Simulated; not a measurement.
# Nudged elastic band, with input and output: Sn₇O₁₆ (part 2 of 2)

Continued. System: Sn₇O₁₆ (defect cell, 23 atoms in the cell). Method: DFT PBEsol, scalar-relativistic, plane waves, PAW; cutoff 420 eV, 4×4×4 k-mesh, Gaussian smearing of 0.05 eV. The structure derives from an entry of the Crystallography Open Database. The run did not end well. It belongs to a series of runs on one base structure; here: band between the two ends.

Geometry of the input (Å; fractional positions):
```
-4.7690  4.7690  0.0000
4.7690  4.7690  0.0000
0.0000  -4.7690  -6.4241
Sn 0.0040  0.0040  0.0079
Sn 0.7500  0.7500  0.5000
Sn 0.4960  0.4960  -0.0079
Sn 0.1235  0.6235  0.2470
Sn 0.8735  0.3735  0.7470
Sn 0.6265  0.1265  0.2530
Sn 0.3765  0.8765  0.7530
O  0.2500  0.5677  0.5000
O  0.0007  0.3057  0.0014
O  0.7500  0.0546  0.5000
O  0.4993  0.8043  -0.0014
O  0.4316  0.6239  0.2479
O  0.1782  0.3811  0.7622
O  0.9161  0.1189  0.2378
O  0.6838  0.8761  0.7521
O  0.2500  0.9323  0.5000
O  0.0007  0.6957  0.0014
O  0.7500  0.4454  0.5000
O  0.4993  0.1943  -0.0014
O  0.8162  0.6239  0.2479
O  0.5839  0.3811  0.7622
O  0.3218  0.1189  0.2378
O  0.0684  0.8761  0.7521
```

Output, continued:
```
SCF iter   1: F=—  HF=-50608.617679 eV  |F-HF|=—  |Δ(HF+E_count)|=         —  Δρ=1.08e-2  dr2=4.46e-1  ethr=2.30e-4  ⟨swp⟩=4.6  Hψ=14309  notcnv=0  defer=5
SCF iter   2: F=—  HF=-50608.598263 eV  |F-HF|=—  |Δ(HF+E_count)|=   1.94e-2  Δρ=5.51e-3  dr2=3.88e-2  ethr=2.30e-4  ⟨swp⟩=2.3  Hψ=5089  notcnv=0  defer=15
SCF iter   3: F=—  HF=-50608.593973 eV  |F-HF|=—  |Δ(HF+E_count)|=   4.29e-3  Δρ=2.76e-3  dr2=3.01e-2  ethr=2.00e-5  ⟨swp⟩=2.3  Hψ=5352  notcnv=0  defer=15
SCF iter   4: F=—  HF=-50608.592689 eV  |F-HF|=—  |Δ(HF+E_count)|=   1.28e-3  Δρ=1.45e-3  dr2=7.42e-3  ethr=1.55e-5  ⟨swp⟩=1.0  Hψ=4304  notcnv=0  defer=11
SCF iter   5: F=—  HF=-50608.592438 eV  |F-HF|=—  |Δ(HF+E_count)|=   2.51e-4  Δρ=9.04e-4  dr2=3.61e-3  ethr=3.82e-6  ⟨swp⟩=1.0  Hψ=4304  notcnv=0  defer=11
SCF iter   6: F=—  HF=-50608.592302 eV  |F-HF|=—  |Δ(HF+E_count)|=   1.36e-4  Δρ=5.06e-4  dr2=7.27e-4  ethr=1.86e-6  ⟨swp⟩=1.0  Hψ=4304  notcnv=0  defer=11
SCF iter   7: F=—  HF=-50608.592284 eV  |F-HF|=—  |Δ(HF+E_count)|=   1.83e-5  Δρ=2.30e-4  dr2=2.02e-4  ethr=3.75e-7  ⟨swp⟩=1.0  Hψ=4358  notcnv=0  defer=11
SCF iter   8: F=—  HF=-50608.592289 eV  |F-HF|=—  |Δ(HF+E_count)|=   4.47e-6  Δρ=9.65e-5  dr2=3.57e-5  ethr=1.04e-7  ⟨swp⟩=1.0  Hψ=4280  notcnv=0  defer=11
SCF iter   9: F=—  HF=-50608.592125 eV  |F-HF|=—  |Δ(HF+E_count)|=   1.63e-4  Δρ=3.77e-5  dr2=5.09e-6  ethr=1.84e-8  ⟨swp⟩=1.0  Hψ=4248  notcnv=0  defer=11
SCF iter  10: F=—  HF=-50608.592125 eV  |F-HF|=—  |Δ(HF+E_count)|=   1.70e-7  Δρ=1.38e-5  dr2=6.09e-7  ethr=2.63e-9  ⟨swp⟩=2.1  Hψ=5227  notcnv=0  defer=11
SCF iter  11: F=—  HF=-50608.592125 eV  |F-HF|=—  |Δ(HF+E_count)|=   4.83e-8  Δρ=5.00e-6  dr2=1.09e-7  ethr=3.14e-10  ⟨swp⟩=2.3  Hψ=6948  notcnv=0  defer=11
SCF iter  12: F=-50608.592125 eV  HF=-50608.592125 eV  |F-HF|=2.49e-8  |Δ(HF+E_count)|=  7.06e-10  Δρ=2.80e-6  dr2=2.82e-8  ethr=5.15e-11  ⟨swp⟩=4.0  Hψ=12541  notcnv=0
SCF 27 converged in 12 iterations: F = -50608.592125 eV  dr2 = 2.82e-8
NEB iter   5: max|band force component| = 8.059e-1 eV/Å  barrier→ = 6.5933 eV  barrier← = 6.5933 eV  CI = image 3  Δτ_max = 0.0351 Å  (56 SCF iters)
```

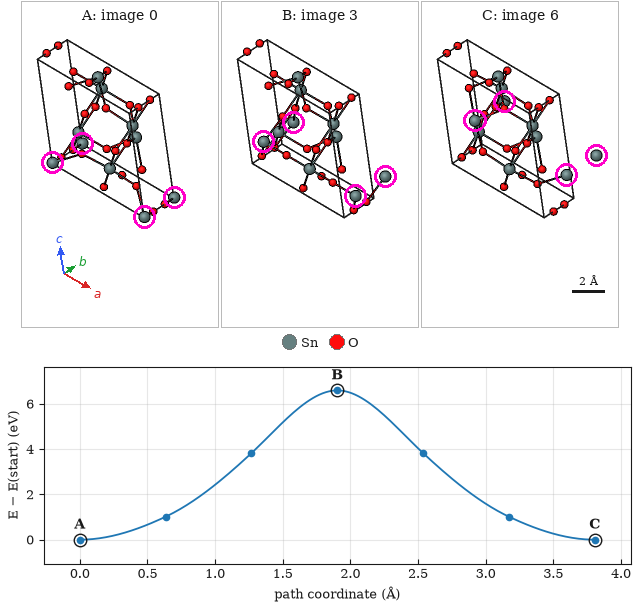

**Figure 1.** Images of the last band (counted from 0; ball-and-stick, simulation cell, seen slightly off an axis), with the moving atom and its periodic copies ringed, above the energy along the path; the line is a cubic interpolation that uses the forces. The highest image is number 3, 6.593 eV above the start and 6.593 eV above the end (the climbing image); start and end have the same energy. The path is 3.81 Å long, and Sn1 moves most (3.11 Å). The band had not converged after 5 iterations.

The last band as extended XYZ (Å, eV, eV/Å):
```
23
Lattice="-4.7690 4.7690 0.0000 4.7690 4.7690 0.0000 0.0000 -4.7690 -6.4241" Properties=species:S:1:pos:R:3:forces:R:3 image=0 energy=-50609.60709
Sn    0.0000    0.0000   -0.0508    0.0000   0.0000   0.0004
Sn    0.0000    4.7690   -3.2121    0.0000   0.0000   0.0000
Sn    0.0000    4.7690    0.0508    0.0000   0.0000  -0.0004
Sn    2.3845    2.3845   -1.5866    0.0000   0.0000  -0.0006
Sn   -2.3845    2.3845   -4.7987    0.0000   0.0000   0.0029
Sn   -2.3845    2.3845   -1.6254    0.0000   0.0000  -0.0029
Sn    2.3845    2.3845   -4.8375    0.0000   0.0000   0.0006
O     1.5151    1.5151   -3.2121    0.0002   0.0002   0.0000
O     1.4546    1.4546   -0.0092    0.0008   0.0008  -0.0008
O    -3.3164    1.4526   -3.2121   -0.0010  -0.0010   0.0000
O     1.4546    6.2236    0.0092    0.0008   0.0008   0.0008
O     0.9171    3.8519   -1.5923   -0.0012   0.0012   0.0013
O     0.9674   -0.9674   -4.8962   -0.0015   0.0015  -0.0014
O    -3.8016    3.8016   -1.5279   -0.0015   0.0015   0.0014
O     0.9171    3.8519   -4.8319   -0.0012   0.0012  -0.0013
O     3.2539    3.2539   -3.2121   -0.0002  -0.0002   0.0000
O     3.3144    3.3144   -0.0092   -0.0008  -0.0008  -0.0008
O    -1.4526    3.3164   -3.2121    0.0010   0.0010   0.0000
O    -1.4546    3.3144    0.0092   -0.0008  -0.0008   0.0008
O    -0.9171    5.6861   -1.5923    0.0012  -0.0012   0.0013
O    -0.9674    0.9674   -4.8962    0.0015  -0.0015  -0.0014
O    -0.9674    0.9674   -1.5279    0.0015  -0.0015   0.0014
O     3.8519    0.9171   -4.8319    0.0012  -0.0012  -0.0013
23
Lattice="-4.7690 4.7690 0.0000 4.7690 4.7690 0.0000 0.0000 -4.7690 -6.4241" Properties=species:S:1:pos:R:3:forces:R:3 image=1 energy=-50608.59212
Sn    0.0000    0.0000   -0.4861    0.0000   0.0000   2.6660
Sn    0.0000    4.7690   -3.2382    0.0000   0.0000  -0.0797
Sn    0.0000    4.7690    0.0789    0.0000   0.0000  -0.0713
Sn    2.3845    2.3845   -1.5863    0.0000   0.0000  -0.0100
Sn   -2.3845    2.3845   -4.8346    0.0000   0.0000   0.2233
Sn   -2.3845    2.3845   -1.5741    0.0000   0.0000   0.0431
Sn    2.3845    2.3845   -4.7226    0.0000  -0.0001  -0.2998
O     1.4483    1.4483   -3.1270    0.2370   0.2370  -0.3477
O     1.4102    1.4102   -0.0654    0.2322   0.2321   0.1849
O    -3.3163    1.4526   -3.2293   -0.0034  -0.0034   0.0314
O     1.4579    6.2269    0.0885    0.0753   0.0753  -0.2877
O     0.9101    3.8589   -1.5803    0.0000   0.0000  -0.0888
O     0.9830   -0.9831   -4.8871   -0.0426   0.0426  -0.0669
O    -3.7433    3.7433   -1.7818   -0.5433   0.5433  -0.0993
O     0.9380    3.8310   -4.8064   -0.1758   0.1758  -0.5616
O     3.3206    3.3206   -3.1270   -0.2370  -0.2370  -0.3477
O     3.3588    3.3588   -0.0654   -0.2321  -0.2321   0.1849
O    -1.4526    3.3163   -3.2293    0.0034   0.0034   0.0313
O    -1.4579    3.3111    0.0885   -0.0753  -0.0753  -0.2878
O    -0.9101    5.6791   -1.5803    0.0000   0.0000  -0.0888
O    -0.9831    0.9830   -4.8871    0.0426  -0.0426  -0.0669
O    -1.0256    1.0256   -1.7818    0.5433  -0.5433  -0.0993
O     3.8310    0.9380   -4.8064    0.1758  -0.1758  -0.5616
23
Lattice="-4.7690 4.7690 0.0000 4.7690 4.7690 0.0000 0.0000 -4.7690 -6.4241" Properties=species:S:1:pos:R:3:forces:R:3 image=2 energy=-50605.78305
Sn    0.0000    0.0000   -1.0427    0.0000   0.0000   5.0410
Sn    0.0000    4.7690   -3.2384    0.0000   0.0000   0.0287
Sn    0.0000    4.7690    0.0735    0.0000   0.0000  -0.0086
Sn    2.3845    2.3845   -1.5960    0.0000   0.0000  -0.0676
Sn   -2.3845    2.3845   -4.8901    0.0000   0.0000   0.3433
Sn   -2.3845    2.3845   -1.5626    0.0000   0.0000   1.0021
Sn    2.3845    2.3845   -4.6821    0.0000  -0.0001  -0.0580
O     1.3992    1.3992   -3.0803    0.2540   0.2540  -0.4011
O     1.3665    1.3665   -0.1267   -0.0269  -0.0269   0.0177
O    -3.3153    1.4536   -3.2704   -0.0417  -0.0417  -0.0592
O     1.4558    6.2247    0.1088    0.1180   0.1181  -0.1945
O     0.9068    3.8622   -1.5853    0.0007  -0.0007  -0.0170
O     0.9886   -0.9887   -4.8996    0.0181  -0.0181  -0.0643
O    -3.6375    3.6375   -1.7976   -0.6639   0.6639  -2.2119
O     0.9737    3.7953   -4.7175   -0.1057   0.1057  -0.2100
O     3.3698    3.3698   -3.0803   -0.2540  -0.2540  -0.4010
O     3.4025    3.4025   -0.1267    0.0269   0.0269   0.0177
O    -1.4536    3.3154   -3.2704    0.0417   0.0417  -0.0593
O    -1.4558    3.3132    0.1088   -0.1181  -0.1180  -0.1946
O    -0.9068    5.6758   -1.5853   -0.0007   0.0007  -0.0170
O    -0.9887    0.9886   -4.8996   -0.0181   0.0181  -0.0643
O    -1.1315    1.1315   -1.7976    0.6639  -0.6639  -2.2119
O     3.7953    0.9737   -4.7175    0.1057  -0.1057  -0.2099
23
Lattice="-4.7690 4.7690 0.0000 4.7690 4.7690 0.0000 0.0000 -4.7690 -6.4241" Properties=species:S:1:pos:R:3:forces:R:3 image=3 energy=-50603.01383
Sn    0.0000    0.0000   -1.6060    0.0000   0.0000   0.0000
Sn    0.0000    4.7690   -3.2616   -0.0001   0.0000   0.0097
Sn    0.0000    4.7690    0.0495    0.0000   0.0001  -0.0097
Sn    2.3845    2.3845   -1.6060    0.0000   0.0000   0.0000
Sn   -2.3845    2.3845   -4.9375    0.0000   0.0000   0.1600
Sn   -2.3845    2.3845   -1.6060    0.0000   0.0000   0.0000
Sn    2.3845    2.3845   -4.6987    0.0000  -0.0001  -0.1599
O     1.3720    1.3720   -3.0643   -0.0191  -0.0191   0.0275
O     1.3720    1.3720   -0.1477   -0.0191  -0.0191  -0.0275
O    -3.3135    1.4555   -3.3018   -0.0047  -0.0047  -0.0292
O     1.4555    6.2245    0.0898   -0.0047  -0.0047   0.0293
O     0.9051    3.8639   -1.6060   -0.0234   0.0234   0.0000
O     0.9831   -0.9831   -4.9167    0.0211  -0.0211  -0.0017
O    -3.5893    3.5893   -1.6060   -0.0547   0.0547   0.0000
O     0.9831    3.7859   -4.7195    0.0211  -0.0211   0.0017
O     3.3970    3.3970   -3.0643    0.0191   0.0191   0.0275
O     3.3970    3.3970   -0.1477    0.0191   0.0191  -0.0275
O    -1.4555    3.3135   -3.3018    0.0047   0.0047  -0.0293
O    -1.4555    3.3135    0.0898    0.0047   0.0047   0.0291
O    -0.9051    5.6741   -1.6060    0.0233  -0.0233   0.0000
O    -0.9831    0.9831   -4.9167   -0.0211   0.0212  -0.0017
O    -1.1796    1.1796   -1.6060    0.0547  -0.0547   0.0000
O     3.7859    0.9831   -4.7195   -0.0212   0.0211   0.0017
23
Lattice="-4.7690 4.7690 0.0000 4.7690 4.7690 0.0000 0.0000 -4.7690 -6.4241" Properties=species:S:1:pos:R:3:forces:R:3 image=4 energy=-50605.78305
Sn    0.0000    0.0000   -2.1694    0.0000   0.0000  -5.0410
Sn    0.0000    4.7690   -3.2856    0.0000   0.0000   0.0087
Sn    0.0000    4.7690    0.0264    0.0000   0.0000  -0.0286
Sn    2.3845    2.3845   -1.6161    0.0000   0.0000   0.0676
Sn   -2.3845    2.3845   -4.9541    0.0001   0.0000   0.0579
Sn   -2.3845    2.3845   -1.6495    0.0000   0.0000  -1.0021
Sn    2.3845    2.3845   -4.7461    0.0000   0.0000  -0.3433
O     1.3665    1.3665   -3.0854   -0.0269  -0.0269  -0.0177
O     1.3992    1.3992   -0.1317    0.2540   0.2540   0.4011
O    -3.3132    1.4558   -3.3208    0.1180   0.1181   0.1946
O     1.4536    6.2226    0.0584   -0.0417  -0.0417   0.0593
O     0.9068    3.8622   -1.6267    0.0007  -0.0007   0.0170
O     0.9736   -0.9737   -4.9187   -0.1057   0.1057   0.2100
O    -3.6375    3.6375   -1.4145   -0.6639   0.6639   2.2119
O     0.9887    3.7803   -4.7366    0.0181  -0.0181   0.0643
O     3.4025    3.4025   -3.0854    0.0269   0.0269  -0.0177
O     3.3698    3.3698   -0.1317   -0.2540  -0.2540   0.4011
O    -1.4558    3.3132   -3.3208   -0.1180  -0.1180   0.1945
O    -1.4536    3.3153    0.0584    0.0417   0.0417   0.0591
O    -0.9068    5.6758   -1.6267   -0.0007   0.0007   0.0170
O    -0.9737    0.9736   -4.9187    0.1057  -0.1057   0.2099
O    -1.1315    1.1315   -1.4145    0.6639  -0.6639   2.2119
O     3.7803    0.9887   -4.7366   -0.0181   0.0181   0.0643
23
Lattice="-4.7690 4.7690 0.0000 4.7690 4.7690 0.0000 0.0000 -4.7690 -6.4241" Properties=species:S:1:pos:R:3:forces:R:3 image=5 energy=-50608.59213
Sn    0.0000    0.0000   -2.7259    0.0000   0.0000  -2.6660
Sn    0.0000    4.7690   -3.2910    0.0000   0.0000   0.0712
Sn    0.0000    4.7690    0.0262    0.0000   0.0000   0.0797
Sn    2.3845    2.3845   -1.6258    0.0000   0.0000   0.0100
Sn   -2.3845    2.3845   -4.9136    0.0000   0.0000   0.2997
Sn   -2.3845    2.3845   -1.6380    0.0000   0.0000  -0.0431
Sn    2.3845    2.3845   -4.8016    0.0000   0.0000  -0.2233
O     1.4102    1.4102   -3.1467    0.2321   0.2321  -0.1850
O     1.4483    1.4483   -0.0851    0.2370   0.2370   0.3477
O    -3.3111    1.4579   -3.3006    0.0753   0.0753   0.2878
O     1.4526    6.2216    0.0172   -0.0034  -0.0034  -0.0313
O     0.9101    3.8589   -1.6317    0.0000   0.0000   0.0888
O     0.9380   -0.9380   -4.8299   -0.1758   0.1759   0.5616
O    -3.7433    3.7433   -1.4302   -0.5433   0.5433   0.0993
O     0.9831    3.7859   -4.7491   -0.0426   0.0426   0.0669
O     3.3588    3.3588   -3.1467   -0.2322  -0.2322  -0.1849
O     3.3206    3.3206   -0.0851   -0.2370  -0.2370   0.3477
O    -1.4579    3.3111   -3.3006   -0.0752  -0.0752   0.2877
O    -1.4526    3.3163    0.0172    0.0034   0.0034  -0.0314
O    -0.9101    5.6791   -1.6317    0.0000   0.0000   0.0888
O    -0.9380    0.9380   -4.8299    0.1758  -0.1758   0.5616
O    -1.0256    1.0256   -1.4302    0.5433  -0.5433   0.0993
O     3.7859    0.9831   -4.7491    0.0426  -0.0426   0.0669
23
Lattice="-4.7690 4.7690 0.0000 4.7690 4.7690 0.0000 0.0000 -4.7690 -6.4241" Properties=species:S:1:pos:R:3:forces:R:3 image=6 energy=-50609.60709
Sn    0.0000    0.0000   -3.1612    0.0000   0.0000  -0.0004
Sn    0.0000    4.7690   -3.2629    0.0000   0.0000   0.0004
Sn    0.0000    4.7690    0.0000    0.0000   0.0000   0.0000
Sn    2.3845    2.3845   -1.6254    0.0000   0.0000   0.0006
Sn   -2.3845    2.3845   -4.7987    0.0000   0.0000  -0.0006
Sn   -2.3845    2.3845   -1.5867    0.0000   0.0000   0.0029
Sn    2.3845    2.3845   -4.8375    0.0000   0.0000  -0.0029
O     1.4546    1.4546   -3.2029    0.0008   0.0008   0.0008
O     1.5151    1.5151    0.0000    0.0002   0.0002   0.0000
O    -3.3144    1.4546   -3.2213    0.0008   0.0008  -0.0008
O     1.4526    6.2216    0.0000   -0.0010  -0.0010   0.0000
O     0.9171    3.8519   -1.6198   -0.0012   0.0012  -0.0013
O     0.9171   -0.9171   -4.8044   -0.0012   0.0012   0.0013
O    -3.8016    3.8016   -1.6841   -0.0015   0.0015  -0.0014
O     0.9674    3.8016   -4.7400   -0.0015   0.0015   0.0014
O     3.3144    3.3144   -3.2029   -0.0008  -0.0008   0.0008
O     3.2539    3.2539    0.0000   -0.0002  -0.0002   0.0000
O    -1.4546    3.3144   -3.2213   -0.0008  -0.0008  -0.0008
O    -1.4526    3.3164    0.0000    0.0010   0.0010   0.0000
O    -0.9171    5.6861   -1.6198    0.0012  -0.0012  -0.0013
O    -0.9171    0.9171   -4.8044    0.0012  -0.0012   0.0013
O    -0.9674    0.9674   -1.6841    0.0015  -0.0015  -0.0014
O     3.8016    0.9674   -4.7400    0.0015  -0.0015   0.0014
```

Outcome:

```tsv
quantity	value
outcome	stopped at the time limit
barrier, forward (band not converged)	6.593 eV
barrier, backward	6.593 eV
hardware	4 threads of Arm Neoverse V1, 24 GiB of memory available, shared host
wall time	39 min (CPU time 1.7 h)
peak memory	4.7 GiB
```

The run was cut off by its time limit, so the output is incomplete.
